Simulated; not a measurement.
# Geometry relaxation of TaN

- system: TaN (2 atoms in the cell)
- method: DFT r2SCAN, scalar-relativistic, plane waves, PAW, no spin polarisation

The structure was made by swapping elements on the sites of another compound; it need not be a known phase. It belongs to a series of runs on one base structure; here: Hf -> Ta on all its sites, cell and atoms relaxed. Figures and captions count atoms from 1; the log counts them from 0 in places.

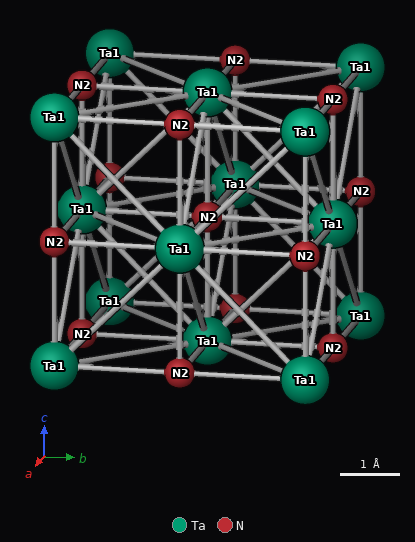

Fig. 1: The structure as given in the input (ball-and-stick view of the cell 4 times as large as that of the calculation, set on its symmetry axes, seen slightly off an axis; atoms are numbered from 1 in the order of the input). Near neighbours in the crystal (not all of them lie inside the picture): Ta has 6 N at 2.20 Å and 12 Ta at 3.11 Å; N has 6 Ta at 2.20 Å.

### Results in brief

| quantity | value |
| --- | --- |
| outcome | converged |
| space group (tolerance 0.01 Å) | Fm-3m (225) |
| electrons treated | 18 |
| free energy | −10331.0540 eV |
| Fermi energy | 21.791 eV |
| gap on the k-point mesh | none (metallic) |
| pressure | 0.07 GPa |
| final volume | 21.24 Å³ |
| largest force (length of the vector) at the end | under 0.001 eV/Å |
| final cell | a = 3.109 Å, b = 3.109 Å, c = 3.109 Å, α = 60.00°, β = 60.00°, γ = 60.00° |
| hardware | 1 thread of Oxide Virtual Turin-like (Zen 5), 32 GiB of memory available, shared host |
| wall time | 14 s |
| peak memory | 0.48 GiB |

Spin–orbit coupling is left out, which matters for Ta.

### Input file
```yaml
crystal:
  lattice:
    - [0.0, 2.1985809056, 2.1985809056]
    - [2.1985809056, 0.0, 2.1985809056]
    - [2.1985809056, 2.1985809056, 0.0]
  atoms:
    - { symbol: Ta, position: [0.0, 0.0, 0.0] }
    - { symbol: "N", position: [0.5, 0.5, 0.5] }
basis:
  ecutwfc: 500
kpoints:
  mp_grid: { grid: [16, 16, 16] }
hamiltonian:
  xc: r2scan
scf:
  occupations: { method: gaussian, width: 0.1 }
output:
  forces: true
  stress: true
  eigenvalues: true
  write_density: true
  write_potential: true
  elf: true
  volumetric_format: npy
relax:
  adjacent_minimum: "off"
  f_tol: 0.01
  max_steps: 60
  cell: { stress_tol: 0.1 }
```

Run as:
```bash
dft run input.yaml --threads 1 --pin off --max-ram 2560MiB --backend cpu --events-out ev --progress --plain --runs-dir out
```

### Output
```
Engine: dft, x86_64-unknown-linux-gnu
Pseudopotentials: kind: paw
Pseudopotential: Ta, paw, valence charge 13, recommended cutoff 500 eV (meta_gga), Ta.paw
Pseudopotential: N, paw, valence charge 5, recommended cutoff 500 eV (meta_gga), N.paw
Functional definition: r2SCAN
  parameter k0 = 0.174
  parameter k1 = 0.065
  parameter a1 = 4.9479
  exchange = r2scan_x(k0 = k0, k1 = k1, a1 = a1)
  correlation = r2scan_c
Crystal: 2 atoms, lattice volume = 21.255 Å³
Basis set: ecut = 500 eV, 537 PW (Γ), exchange–correlation on 96×96×96 points (64 copies of the dense FFT grid, shifted against one another)
Bands: 13, of which v1, the nominal top of the filled ones, is band 9 counted from 1 (8 counted from 0)
Symmetry: 48 space group operations
Space group: Fm-3m (ITA 225), of the structure as read, at distance tolerance 2.8e-5 Å
k-points: 145 of 4096
Non-local potential: Ta, projectors of the file, l = 0: 3, l = 1: 2, l = 2: 2, l = 3: 1
Non-local potential: N, projectors of the file, l = 0: 2, l = 1: 2, l = 2: 1
PAW form: soft (Blöchl's): semilocal exchange-correlation on the pseudo side does not see the compensation charge
PAW frozen core: Ta, regenerated for the run's functional (the file was generated under x = pbe(κ = 0.804, μ = 0.2195149727645171), c = pbe(β = 0.06672455060314922))
PAW frozen core: N, regenerated for the run's functional (the file was generated under x = pbe(κ = 0.804, μ = 0.2195149727645171), c = pbe(β = 0.06672455060314922))
PAW one-centre angular grid: Ta, 590 points (default); XC on 160 Gauss nodes
PAW one-centre angular grid: N, 302 points (default); XC on 160 Gauss nodes
Initial density: superposition of atomic densities (neutral atoms: chi_scale 0, normalization atom), corrected by the library's trained network
Initial wavefunctions: pseudopotential atomic-orbital guess
Functional: x = r2scan, c = r2scan; τ floored in thin density (d = 2e-4 eV/Å³)
SCF iter   1: F=—  HF=-10330.981769 eV  |F-HF|=—  |Δ(HF+E_count)|=         —  Δρ=7.36e-3  dr2=3.74e-3  dr2_τ=1.33e-1  ethr=1.77e-3  ⟨swp⟩=5.8  Hψ=23627  notcnv=0  defer=36
automatic band count: the SCF goes on with 17 bands, as 13 were too few: the levels above may hold too much charge
preconditioner: auto → none  [metal: Δε(μ)=0.011 eV  Ē_g=16.438 eV  σ=0.100 eV  W_gap=0.06  n_scr=8 (ndim 8)  ℏωp=25.5 eV  f_vac=0.000  D(μ)=1.11/eV (n_scr^D=14)  sad-step TF]
SCF iter   2: F=—  HF=-10331.053196 eV  |F-HF|=—  |Δ(HF+E_count)|=   7.14e-2  Δρ=6.24e-3  dr2=5.33e-3  dr2_τ=3.02e-4  ethr=2.08e-5  ⟨swp⟩=2.0  Hψ=5577  notcnv=0  defer=369
SCF iter   3: F=—  HF=-10331.053634 eV  |F-HF|=—  |Δ(HF+E_count)|=   4.38e-4  Δρ=3.77e-3  dr2=1.06e-3  dr2_τ=2.86e-4  ethr=2.08e-5  ⟨swp⟩=2.0  Hψ=2761  notcnv=0  defer=369
SCF iter   4: F=—  HF=-10331.054301 eV  |F-HF|=—  |Δ(HF+E_count)|=   6.67e-4  Δρ=2.40e-3  dr2=1.30e-3  dr2_τ=9.20e-5  ethr=5.89e-6  ⟨swp⟩=2.3  Hψ=3093  notcnv=0  defer=369
SCF iter   5: F=—  HF=-10331.054009 eV  |F-HF|=—  |Δ(HF+E_count)|=   2.92e-4  Δρ=2.94e-4  dr2=1.90e-5  dr2_τ=9.34e-7  ethr=5.89e-6  ⟨swp⟩=2.0  Hψ=2709  notcnv=0  defer=369
SCF iter   6: F=—  HF=-10331.054013 eV  |F-HF|=—  |Δ(HF+E_count)|=   4.14e-6  Δρ=1.23e-4  dr2=3.68e-6  dr2_τ=1.74e-7  ethr=1.05e-7  ⟨swp⟩=2.2  Hψ=2781  notcnv=0  defer=369
SCF iter   7: F=—  HF=-10331.054013 eV  |F-HF|=—  |Δ(HF+E_count)|=   5.63e-8  Δρ=4.99e-5  dr2=5.93e-7  dr2_τ=3.05e-8  ethr=2.04e-8  ⟨swp⟩=2.1  Hψ=2721  notcnv=0  defer=369
SCF iter   8: F=-10331.054013 eV  HF=-10331.054013 eV  |F-HF|=4.12e-8  |Δ(HF+E_count)|=   1.28e-8  Δρ=1.95e-5  dr2=8.55e-8  dr2_τ=4.63e-9  ethr=5.56e-10  ⟨swp⟩=10.8  Hψ=14979  notcnv=0
SCF 1 converged in 8 iterations: F = -10331.054013 eV  dr2 = 8.55e-8
  greatest PAW one-centre occupation: 0.998 electrons in one spin orbital (limit 2), on the Ta atom at site 0 (counted from 0), in its partial waves of l = 0
relax step   1: F+E_penalty+E_count = -10331.05401342 eV  Δ(F+E_penalty+E_count) = +0.000e0 eV  max|allowed force component| = 1.019e-29 eV/Å  Δτ_max = 0.0000 Å  P = -0.153 GPa  Ω = 21.255 Å³  (8 SCF iters, dr2 threshold 1.00e-7 eV, accepted)
Crystal: 2 atoms, lattice volume = 21.242 Å³
Bands: 17, of which v1, the nominal top of the filled ones, is band 9 counted from 1 (8 counted from 0)
Initial density: handed on by an earlier stage of this run
Initial wavefunctions: those handed on with the density
iter 1 solved again at ethr=7.26e-9 eV; its pass at ethr=3.10e-3 eV (dr2=1.31e-6 eV) is discarded
SCF iter   1: F=—  HF=-10331.054015 eV  |F-HF|=—  |Δ(HF+E_count)|=         —  Δρ=7.60e-5  dr2=1.18e-6  dr2_τ=6.81e-6  ethr=7.26e-9  ⟨swp⟩=2.0  Hψ=13298  notcnv=0
preconditioner: auto → none  [metal: Δε(μ)=0.015 eV  Ē_g=16.408 eV  σ=0.100 eV  W_gap=0.09  n_scr=8 (ndim 8)  ℏωp=25.5 eV  f_vac=0.000  D(μ)=1.10/eV (n_scr^D=14)]
SCF iter   2: F=—  HF=-10331.054024 eV  |F-HF|=—  |Δ(HF+E_count)|=   9.82e-6  Δρ=2.83e-5  dr2=1.16e-7  dr2_τ=4.83e-8  ethr=6.58e-9  ⟨swp⟩=2.1  Hψ=3478  notcnv=0
SCF iter   3: F=-10331.054024 eV  HF=-10331.054024 eV  |F-HF|=1.17e-8  |Δ(HF+E_count)|=   4.44e-8  Δρ=1.30e-5  dr2=2.51e-8  dr2_τ=4.55e-9  ethr=3.23e-10  ⟨swp⟩=9.0  Hψ=12697  notcnv=0
SCF 2 converged in 3 iterations: F = -10331.054024 eV  dr2 = 2.51e-8
relax step   2: F+E_penalty+E_count = -10331.05402446 eV  Δ(F+E_penalty+E_count) = -1.104e-5 eV  max|allowed force component| = 2.077e-29 eV/Å  Δτ_max = 0.0000 Å  P = +0.068 GPa  Ω = 21.242 Å³  energy of the carried Pulay correction = +7.468e-6 eV  (3 SCF iters, dr2 threshold 5.82e-8 eV, accepted)
Initial wavefunctions: pseudopotential atomic-orbital guess (no wavefunctions were taken with the density)
iter 1 solved again at ethr=5.09e-9 eV; its pass at ethr=3.10e-3 eV (dr2=9.16e-7 eV) is discarded
SCF iter   1: F=—  HF=-10331.054016 eV  |F-HF|=—  |Δ(HF+E_count)|=         —  Δρ=1.29e-5  dr2=2.50e-8  dr2_τ=5.52e-9  ethr=5.09e-9  ⟨swp⟩=3.2  Hψ=19833  notcnv=0
preconditioner: auto → none  [metal: Δε(μ)=0.015 eV  Ē_g=16.407 eV  σ=0.100 eV  W_gap=0.09  n_scr=8 (ndim 8)  ℏωp=25.5 eV  f_vac=0.000  D(μ)=1.10/eV (n_scr^D=14)]
SCF iter   2: F=—  HF=-10331.054016 eV  |F-HF|=—  |Δ(HF+E_count)|=   6.58e-8  Δρ=8.22e-6  dr2=6.82e-9  dr2_τ=1.67e-9  ethr=1.39e-10  ⟨swp⟩=2.0  Hψ=3160  notcnv=0
SCF iter   3: F=—  HF=-10331.054016 eV  |F-HF|=—  |Δ(HF+E_count)|=   4.57e-9  Δρ=3.96e-6  dr2=2.91e-9  dr2_τ=5.50e-10  ethr=3.79e-11  ⟨swp⟩=2.4  Hψ=3297  notcnv=0
SCF iter   4: F=-10331.054016 eV  HF=-10331.054016 eV  |F-HF|=4.73e-11  |Δ(HF+E_count)|=   1.33e-9  Δρ=6.71e-7  dr2=3.74e-11  dr2_τ=4.15e-12  ethr=1.00e-12  ⟨swp⟩=5.3  Hψ=11274  notcnv=0
SCF 3 converged in 4 iterations: F = -10331.054016 eV  dr2 = 3.74e-11
relax step   3: F+E_penalty+E_count = -10331.05401644 eV  Δ(F+E_penalty+E_count) = +8.017e-6 eV  max|allowed force component| = 2.156e-29 eV/Å  Δτ_max = 0.0000 Å  P = +0.067 GPa  Ω = 21.242 Å³  stress off target by 6.72e-2 GPa  SCF on the basis re-selected at this cell (its energy is not comparable with the rows above)  (4 SCF iters)
```

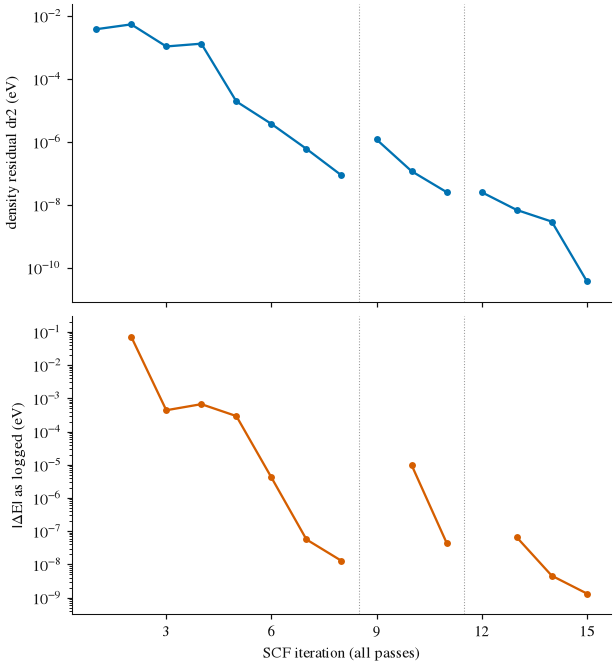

Fig. 2: Convergence of the self-consistent field: density residual dr2 and size of the energy change against the SCF iteration. The dotted lines part the SCF passes of the relaxation: geometry steps, rejected trials and re-solves on a re-selected basis. The passes take 8, 3 and 4 iterations.

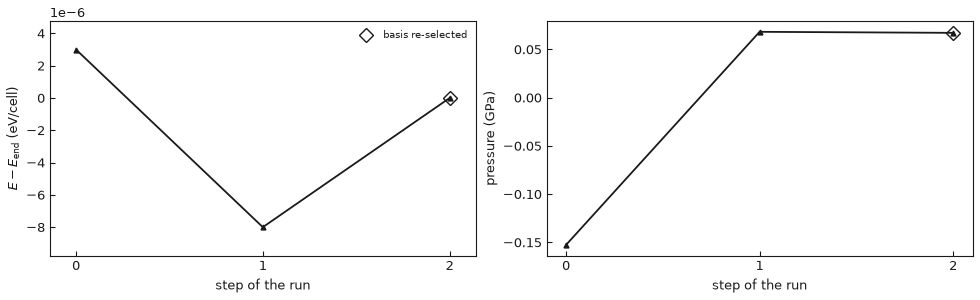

Fig. 3: Progress of the relaxation, step by step (the first geometry is step 0 here and step 1 in the log). After 1 geometry step the energy has fallen by next to nothing (0.0 meV per cell of the calculation). All forces vanish by symmetry, so only the cell relaxes. Pressure: −0.15 GPa at the start and 0.07 GPa at the end. The atoms keep their places relative to the cell (all moves are under 0.005 Å). The volume changes by −0.1 %, with a = b = c 4.397 → 4.396 Å (0.0 %). The space group stays Fm-3m (No. 225). A last SCF at the same geometry on a re-selected plane-wave basis shifts the energy by +0.0 meV per cell of the calculation.

```
basis re-selected at this cell: Δ(F+E_penalty+E_count) = +8.017e-6 eV, ΔP = -0.001 GPa vs the last step (what re-selecting the basis moved, of the pressure what is left beyond the Pulay correction that the steps carried, after the strain that the cell walked since its last selection, with what the two solves' SCF thresholds leave and, on support functions, any second-order correction that the steps lacked; it is no measure of the basis error at this ecutwfc). This SCF's stress stands 6.72e-2 GPa from its target on what of the cell is left free (relax.cell.stress_tol is 1.00e-1 GPa) and its largest allowed force component is 2.16e-29 eV/Å (relax.f_tol is 1.00e-2 eV/Å): within both
SCF converged after 4 iterations
Free energy (F): -10331.054016 eV
Harris-Foulkes:  -10331.054016 eV  (|F-HF|=4.73e-11)
Internal energy: -10331.048523 eV  (E = F + TS)
E sigma→0 (E₀):  -10331.051269 eV
Entropy (-TS):   -0.005494 eV (-2.747 meV/atom)
Fermi energy:    21.790976 eV
--- Per-component energies (eV) ---
  E_band       = -59.552553
  E_kinetic    = 503.147334
  E_local      = -583.621436  (includes V_loc(G=0)·N_el)
  E_nonlocal   = 59.707413
  E_hartree    = 197.347503
  E_xc         = -265.841533
  E_vxc        = -308.765451  (∫ρ·V_xc dr)
  E_paw        = -8552.301594  (= ΣΔE_a)
  E_vpaw       = -140.675324  (= ΣTr[D̂ρ^β])
  E_aug_tail   = 0.000083  (compensation charges beyond the density's cutoff)
  E_vtau       = 15.959792  (kinetic-family band-sum trace: ∫τ·v_τ [+ j·A + Jᵃ·Aᵃ] dr)
  E_ewald      = -1688.700447
  E_core_change = -0.785845  (= ΣΔE_core)
  E_smearing   = -0.005494  (= −TS)
  E_closure    = 0.000000  (closes the sum)
  Σ components = -10331.054016   (vs F -10331.054016, Δ=0.00e0)
--- Forces (eV/Å), atoms counted from 1 ---
  atom   1  Ta    -0.00000000    -0.00000000     0.00000000
  atom   2  N      0.00000000    -0.00000000    -0.00000000
  max |Σ_I F_I| component: 3.68e-29 eV/Å
--- Stress (GPa, compression-positive) ---
        0.067185      -0.000000      -0.000000
       -0.000000       0.067185       0.000000
       -0.000000       0.000000       0.067185
  P = ⅓ Tr σ = 0.0672 GPa (0.672 kbar)
--- Band table (eV; the first three rows and the last of 145) ---
  k-point 0: bands = ["-49.6879", "-15.2763", "-15.2763", "-15.2763", "1.8004", "17.6433", "17.6433", "17.6433", "19.6377", "19.6377", "19.6377", "21.9745", "21.9745", "23.5615", "31.4865", "46.4128", "46.4128"]
  k-point 1: bands = ["-49.6856", "-15.3126", "-15.2794", "-15.2794", "1.8952", "17.1397", "17.3117", "17.3117", "19.7963", "19.7963", "19.8566", "22.3628", "22.3628", "23.8602", "31.7833", "45.0588", "45.7610"]
  k-point 2: bands = ["-49.6791", "-15.4149", "-15.2884", "-15.2884", "2.1692", "16.0871", "16.6052", "16.6052", "20.1747", "20.1747", "20.2033", "23.3245", "23.3245", "24.6277", "32.6035", "42.8730", "44.1829"]
  k-point 144: bands = ["-49.6075", "-15.7957", "-15.7957", "-15.5953", "3.6731", "13.9519", "14.6061", "14.6061", "21.5885", "21.5885", "25.3752", "26.0223", "26.6410", "32.4679", "34.2654", "34.2654", "37.7522"]
--- Relaxed structure (2 steps of the walk, 2 accepted, 1 SCFs on fresh bases) ---
  F+E_penalty+E_count = -10331.05401644 eV   max|allowed force component| = 2.156e-29 eV/Å   (the final SCF, on the basis selected at the relaxed cell)
  cell:  # Å, volume = 21.2415 Å³
    - [6.0375524737072866e-34, 2.1981229879641333, 2.1981229879641333]
    - [2.1981229879641333, 1.528611609868677e-34, 2.1981229879641333]
    - [2.1981229879641333, 2.1981229879641333, 4.326432375221376e-35]
  atoms:
    - { symbol: Ta, position: [-1.2831851831277405e-37, 3.564403286465947e-38, 2.2099300376088864e-37] }
    - { symbol: N, position: [0.49999999999999994, 0.49999999999999994, 0.49999999999999994] }
```

### Trajectory as extended XYZ (Å, eV, eV/Å), 3 frames, from step=1 to step=3
```
2
Lattice="0.0000 2.1986 2.1986 2.1986 0.0000 2.1986 2.1986 2.1986 0.0000" Properties=species:S:1:pos:R:3:forces:R:3 step=1 energy=-10331.05401 pressure_GPa=-0.15
Ta    0.0000    0.0000    0.0000    0.0000   0.0000   0.0000
N     2.1986    2.1986    2.1986    0.0000   0.0000   0.0000
2
Lattice="0.0000 2.1981 2.1981 2.1981 0.0000 2.1981 2.1981 2.1981 0.0000" Properties=species:S:1:pos:R:3:forces:R:3 step=2 energy=-10331.05402 pressure_GPa=0.07
Ta    0.0000    0.0000    0.0000    0.0000   0.0000   0.0000
N     2.1981    2.1981    2.1981    0.0000   0.0000   0.0000
2
Lattice="0.0000 2.1981 2.1981 2.1981 0.0000 2.1981 2.1981 2.1981 0.0000" Properties=species:S:1:pos:R:3:forces:R:3 step=3 energy=-10331.05402 pressure_GPa=0.07
Ta    0.0000    0.0000    0.0000    0.0000   0.0000   0.0000
N     2.1981    2.1981    2.1981    0.0000   0.0000   0.0000
```

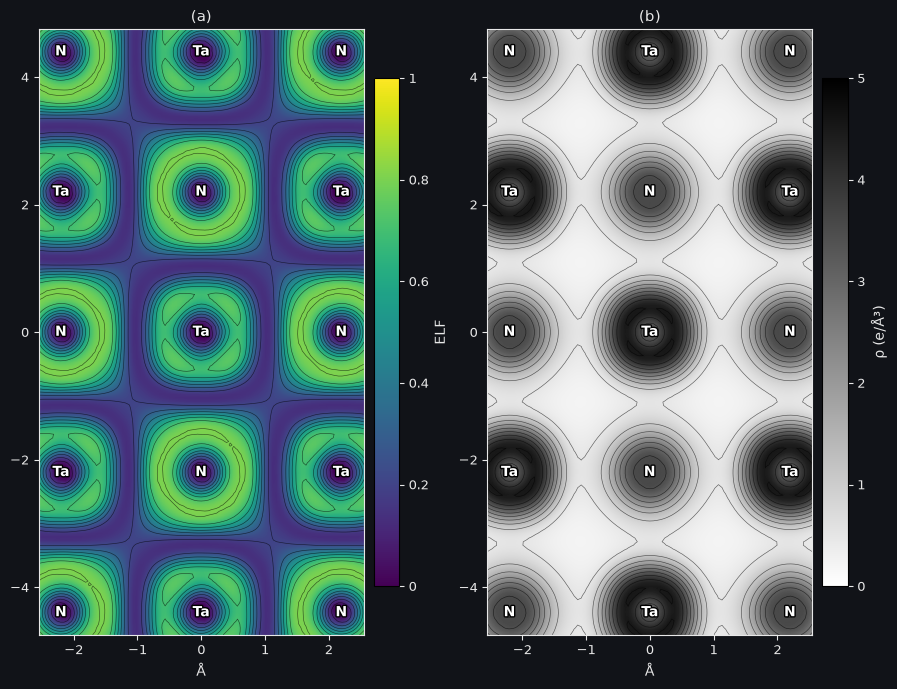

Fig. 4: (a) ELF; (b) valence pseudo-density on the (100) plane of the conventional cell. The section cuts through Ta and N sites. Ta–N (2.20 Å): ρ at the midpoint is about 0.53 e/Å³; the ELF is about 0.15 at the midpoint; no shared pair; the contact is polar. Ta–Ta (3.11 Å): the density is about 0.23 e/Å³ at the midpoint; the ELF is about 0.20 at the midpoint; no shared electron pair. Away from the nuclei the density in this plane falls to 0.23 e/Å³ at its lowest. The strong features right at Ta lie inside the PAW spheres (semicore, d or f shells) and say nothing about bonding. The fields are those of the smooth PAW valence density.

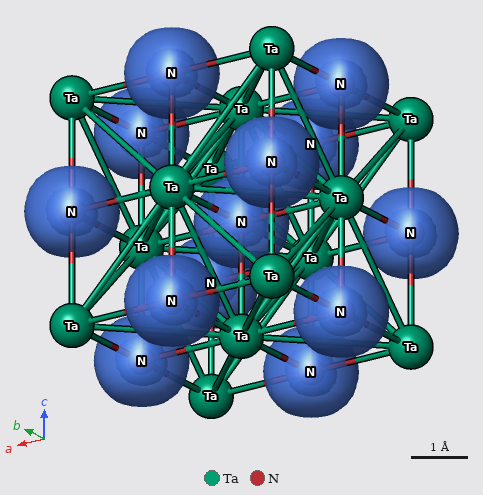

Fig. 5: Isosurface of the ELF at 0.7 (blue), seen at an oblique angle. Only the valence region is drawn (cores and ρ < 0.01 e/Å³ removed). Sticks mark near contacts. The outline is the cell set on symmetry axes. Values along some short contacts: Ta–N (2.20 Å): the ELF is about 0.15 at the midpoint (a polar contact without a shared pair, in a metal). Ta–Ta (3.11 Å): the ELF is about 0.20 at the midpoint; no shared electron pair.
